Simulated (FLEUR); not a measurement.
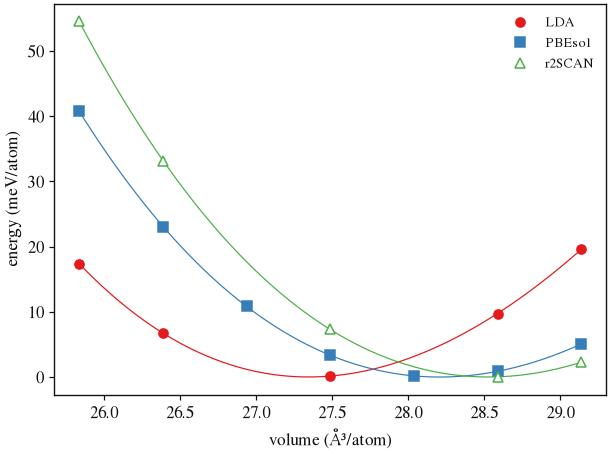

Calculation (FLEUR MaX-R8.1 (later development tree)): all-electron LAPW DFT, no spin polarisation; energies at scaled volumes of the given cell, shape and fractions fixed, counted from the fit's minimum, third-order Birch-Murnaghan fit. All runs: no spin polarisation.

| setting | value |
| --- | --- |
| k mesh | 8×8×8 |
| occupations | Fermi–Dirac |
| smearing width | 0.05 eV |
| potentials | all electron |

Energy against volume, with one curve for each functional, for InAs (space group F-43m).

The fitted equilibrium volumes, smallest first, are LDA 27.346, PBEsol 28.207, r2SCAN 28.528 Å³/atom. The fitted bulk moduli, smallest first, are PBEsol 56.0, r2SCAN 57.7, LDA 60.2 GPa.
